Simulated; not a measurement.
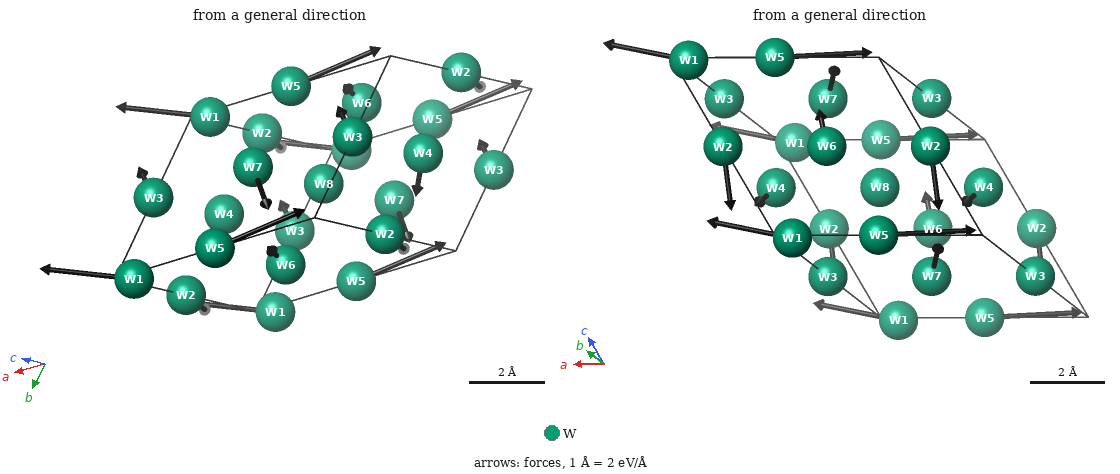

A spheres-only rendering, viewed from two general directions. The frame is the simulation cell; atoms at its boundary are shown with their periodic copies. The arrows are the computed forces on the atoms.

System: W. All computed values are from DFT PBEsol, scalar-relativistic, plane waves, PAW. Settings: plane waves to 420 eV, 14×14×14 k-mesh, Gaussian smearing of 0.15 eV, no spin polarisation.

Would an optimiser stop at this geometry?

Answer. No. The atoms still feel forces of up to about 4.4 eV/Å, far above a usual threshold of 0.01 to 0.03 eV/Å.

The model was built from a structure as deposited in the Crystallography Open Database. The cell was then strained or its atoms displaced on purpose. It went into a calculation with the program.

Timing: the PBEsol single point behind this (8 atoms in its input) took 3.2 min on 2 threads of Arm Neoverse V2, with a peak memory of 3.8 GiB. The host was shared, so the time is rough. The program was a development build.
